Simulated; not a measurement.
Here is a crystal structure:

```
Ta N
1.0
     4.41727    0.00000    0.00000
     0.00000    4.41727    0.00000
     0.00000    0.00000    4.41727
Ta N
4 4
Direct
  0.50000 0.00000 0.00000
  0.50000 0.50000 0.50000
  0.00000 0.00000 0.50000
  0.00000 0.50000 0.00000
  0.00000 0.00000 0.00000
  0.00000 0.50000 0.50000
  0.50000 0.00000 0.50000
  0.50000 0.50000 0.00000
```

> Describe what this structure looks like.

It has the composition TaN. Space group: Fm-3m (No. 225). Lattice: face-centred cubic. Its structure type: rock salt (NaCl type). In the cell are 4 Ta, 4 N, which makes 4 formula units.

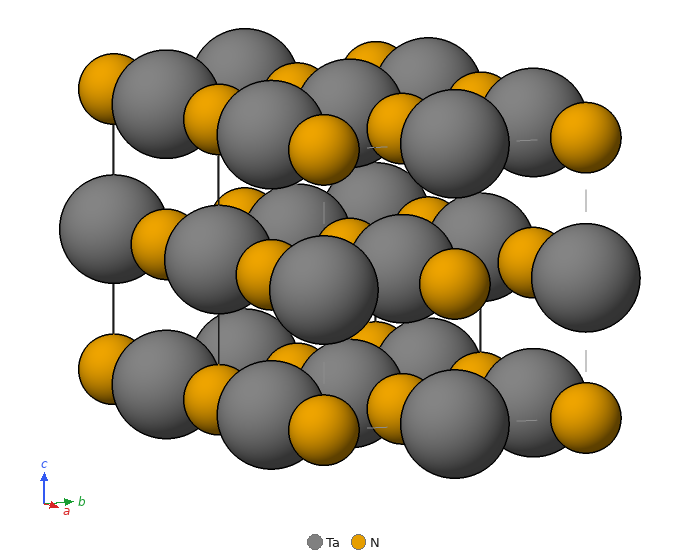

The figure gives a spheres-only picture of the atoms, viewed slightly off an axis. The solid frame is a single conventional unit cell within a 2×1×1 block.

The model was built from a structure as deposited in the Crystallography Open Database. Relaxation method: DFT PBE, scalar-relativistic, plane waves, PAW.

Run time: a run of the PBE cell relaxation behind this (2 atoms in its input) took 5.5 s of wall time on 2 threads of Arm Neoverse V2. Command: `dft run input.yaml --threads 2 --pin off --max-ram 5120MiB --backend cpu --events-out ev --progress --plain --runs-dir out`. The host was shared, and the program was a development build.
